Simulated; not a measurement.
System: BePd, space group Pm-3m (No. 221).

Structure:
```
CELL_PARAMETERS angstrom
2.81300 0.00000 0.00000
0.00000 2.81300 0.00000
0.00000 0.00000 2.81300
ATOMIC_POSITIONS crystal
Pd 0.50000 0.50000 0.50000
Be 0.00000 0.00000 0.00000
```

How it was computed, with an electronic-structure code: plane-wave DFT, no spin polarisation; energies at scaled volumes of the given cell, shape and fractions fixed, counted from the fit's minimum, third-order Birch-Murnaghan fit. Level: PBEsol.

- k mesh: 9×9×9
- occupations: Fermi–Dirac
- smearing width: 0.05 eV
- potentials: built-in PAW
- wave cutoff: 420 eV
- density cutoff: 1680 eV

Predict the energy and pressure against volume. The volume takes the values 10.46, 10.68, 10.91, 11.13, 11.35, 11.57, 11.80 Å³/atom.

A third-order Birch–Murnaghan fit gives V0 = 10.95 Å³/atom, B0 = 192 GPa and B′ = 4.5. The energy is 14.00 meV/atom at volume 10.46 Å³/atom and 34.48 meV/atom at 11.80 Å³/atom; the lowest computed point is at volume 10.91 Å³/atom (0.09 meV/atom). The pressure falls from 9.65 GPa at volume 10.46 Å³/atom to −12.11 GPa at 11.80 Å³/atom, and changes sign near 10.95 Å³/atom.

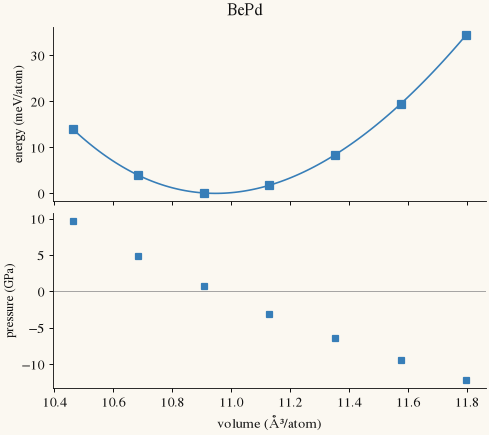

Timing: the PBEsol equation of state behind this (2 atoms in its input) took 3.3 s of wall time on 2 threads of Arm Neoverse V2. The host was shared, and the program was a development build.
